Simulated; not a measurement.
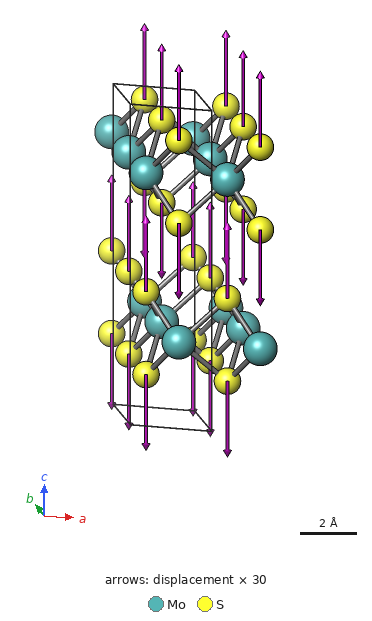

A relaxation of solid MoS2 (set up in P6_3/mmc). The starting structure is drawn; purple arrows show the displacements (the part carried along by the change of the cell is left out), 30 times their true length.

Style: ball-and-stick. Shown: the cell of the calculation, repeated 2 × 3 × 1 with one cell outlined, slightly off an axis.

Case: relaxed at 12 GPa.

These are results of DFT PBE, scalar-relativistic, plane waves, PAW, not measurements.

Input file:
```yaml
crystal:
  lattice:
    - [3.0681281473, 0.0, 0.0]
    - [-1.5340640736, 2.6570769176, 0.0]
    - [0.0, 0.0, 11.8150036947]
  atoms:
    - { symbol: Mo, position: [0.6666666667, 0.3333333333, 0.25] }
    - { symbol: Mo, position: [0.3333333333, 0.6666666667, 0.75] }
    - { symbol: S, position: [0.6666666667, 0.3333333333, 0.6209743383] }
    - { symbol: S, position: [0.3333333333, 0.6666666667, 0.3790256617] }
    - { symbol: S, position: [0.6666666667, 0.3333333333, 0.8790256617] }
    - { symbol: S, position: [0.3333333333, 0.6666666667, 0.1209743383] }
basis:
  ecutwfc: 420
kpoints:
  mp_grid: { grid: [12, 12, 4] }
hamiltonian:
  xc: pbe
scf:
  occupations: { method: gaussian, width: 0.02 }
output:
  forces: true
  stress: true
  eigenvalues: true
relax:
  adjacent_minimum: "off"
  f_tol: 0.008
  max_steps: 50
  cell: { stress_tol: 0.08, p_target: 12.0 }
```

Launched with:
```bash
dft run input.yaml --threads 1 --pin off --max-ram 2560MiB --backend cpu --events-out ev --progress --plain --runs-dir out
```

### Atoms of which element are displaced furthest, and by how much?

Sulfur: up to 0.094 Å, against 0.000 Å for molybdenum.

### What did the optimiser do to the structure, and how much energy did it gain?

The energy falls by 0.115 eV per cell of the calculation in 4 accepted moves (5 points after the start). With the target pressure of 12 GPa, the enthalpy E + pV changes by −0.229 eV per cell of the calculation. The largest force component goes from 1.4 to 0.00037 eV/Å. The pressure goes from 19.38 to 11.99 GPa. At 1 point the geometry stayed and the basis and grid were re-selected for the new cell (energy shift of 0.2 meV per cell of the calculation at most each time). The largest moves relative to the cell, 0.094 Å, are those of S3, S4, S5 and S6. S5 goes along +c. Mo stays in place. Cell: a = b 3.068 → 3.093 Å (+0.8 %), c 11.815 → 11.440 Å (−3.2 %). Volume −1.6 %. Among the contacts that change: Mo1–S4 2.337 → 2.378 Å, Mo1–Mo1 3.068 → 3.093 Å. The space group stays P6_3/mmc (No. 194). The run took 30 s on 1 thread of Intel(R) Xeon(R) 6975P-C (Granite Rapids), on a shared host, peak memory 0.5 GiB.

Limits of the set-up: without a dispersion correction the spacing of layers or molecules that only dispersion holds together is unreliable.
